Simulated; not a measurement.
EuYAl₄Si₄

```yaml
crystal:
  lattice:
    - [-0.00250, 0.00202, -6.75574]
    - [4.20332, -7.29150, 0.00371]
    - [-8.40364, 0.00173, -0.00309]
  atoms:
    - { symbol: Y, position: [0.99976, 0.00025, 0.50097] }
    - { symbol: Eu, position: [0.99980, 0.50035, 0.50106] }
    - { symbol: Y, position: [0.99981, 0.00035, 0.00102] }
    - { symbol: Eu, position: [0.99987, 0.50032, 0.00101] }
    - { symbol: Al, position: [0.36553, 0.16589, 0.33348] }
    - { symbol: Al, position: [0.35537, 0.66810, 0.33485] }
    - { symbol: Al, position: [0.36541, 0.16591, 0.83360] }
    - { symbol: Al, position: [0.35538, 0.66777, 0.83479] }
    - { symbol: Al, position: [0.64419, 0.33285, 0.16713] }
    - { symbol: Al, position: [0.63421, 0.83493, 0.16848] }
    - { symbol: Al, position: [0.64429, 0.33264, 0.66722] }
    - { symbol: Al, position: [0.63406, 0.83476, 0.66846] }
    - { symbol: Si, position: [0.74409, 0.16338, 0.33246] }
    - { symbol: Si, position: [0.73307, 0.67071, 0.33628] }
    - { symbol: Si, position: [0.74410, 0.16325, 0.83250] }
    - { symbol: Si, position: [0.73291, 0.67057, 0.83625] }
    - { symbol: Si, position: [0.26666, 0.33013, 0.16582] }
    - { symbol: Si, position: [0.25552, 0.83740, 0.16953] }
    - { symbol: Si, position: [0.26660, 0.32989, 0.66566] }
    - { symbol: Si, position: [0.25555, 0.83737, 0.66961] }
```

No Hubbard U on the f states and no spin–orbit coupling; the program warned that a starting moment wasn't kept; spin-polarised.

Computed with DFT PBE, scalar-relativistic, plane waves, PAW.

In a PAW calculation such maps are meaningful between the atoms, not at the nuclei.

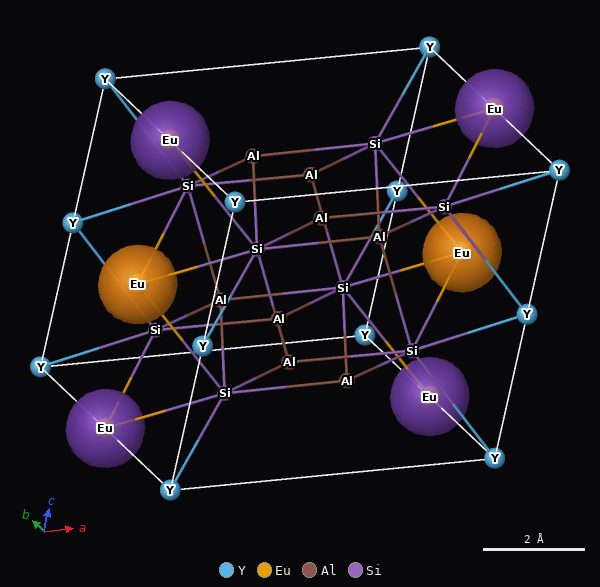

Figure 1. Isosurfaces of the spin density at +0.5 (orange) and −0.5 e/Å³ (purple), seen slightly off an axis. Sticks mark near contacts.

Which atoms carry the moments, and with what signs?

Answer. The largest spin moments sit on Eu: +6.7 μB and −6.7 μB in one cell of 20 atoms: antiferromagnetic in this solution, which needn't be the ground state, with every nearest magnetic neighbour opposed. The cell of the calculation (20 atoms) carries 0.0 μB of net spin moment.

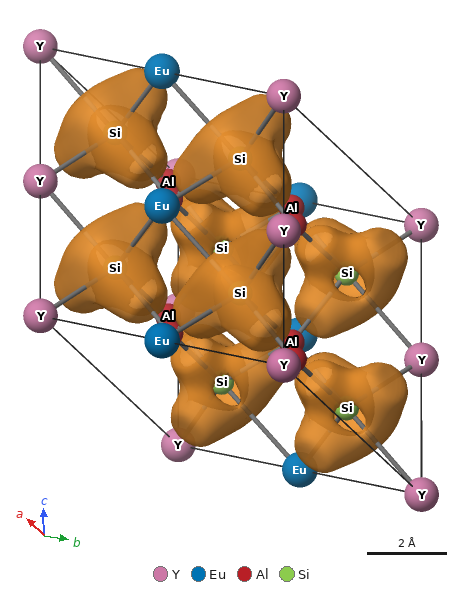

Figure 2. Isosurface of the electron localisation function at 0.7 (orange), seen at an oblique angle. Core shells and regions of very low density are left out. Sticks mark near contacts.

Identify the bonds, lone pairs and shells in this picture.

Answer. The surface consists of eight regions on Si in which the atom's valence shell and bonds are merged, counted in one cell of 20 atoms. Any copies at cell faces, edges or corners count once.


Al–Si (2.51 Å): the ELF peaks at about 0.85 between the atoms. Y–Si (2.97 Å): the ELF peaks at about 0.80 in the valence shell of Si, 1.0 Å from its nucleus, and is about 0.30 at the midpoint.

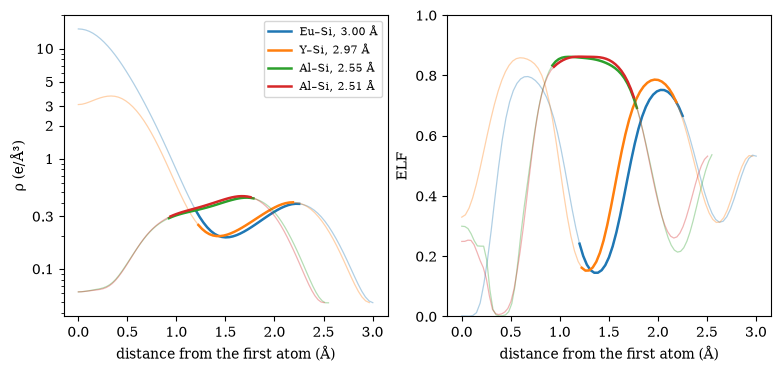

Figure 3. Valence pseudo-density and ELF along straight lines between neighbouring atoms. Thin, pale parts lie inside the atomic spheres.

Compare the contacts.

Answer. Eu–Si (3.00 Å): the density is about 0.19 e/Å³ at the midpoint; the ELF peaks at about 0.75 in the valence shell of Si, 1.0 Å from its nucleus, and drops to about 0.15 between the two atoms.
Y–Si (2.97 Å): ρ is about 0.2 e/Å³ halfway; the ELF peaks at about 0.80 in the valence shell of Si, 1.0 Å from its nucleus, and is about 0.30 at the midpoint.
Al–Si (2.55 Å): ρ at the midpoint is about 0.35 e/Å³; the ELF peaks at about 0.85 between the atoms.
Al–Si (2.51 Å): ρ at the midpoint is about 0.37 e/Å³; the ELF peaks at about 0.85 between the atoms.

Does the calculation make it a metal, or give it a gap?

Answer. It is gapless in this calculation (a metal or semimetal).

Run time: the PBE cell relaxation behind this (20 atoms in its input) took 89 s on 8 threads of Intel Xeon 6975P-C (Granite Rapids), with a peak memory of 2.3 GiB. The command was `dft run input.yaml --threads 8 --pin off --max-ram 14336MiB --backend cpu --events-out ev --progress --plain --runs-dir out`. The host was shared, so the time is rough. The program was a development build.
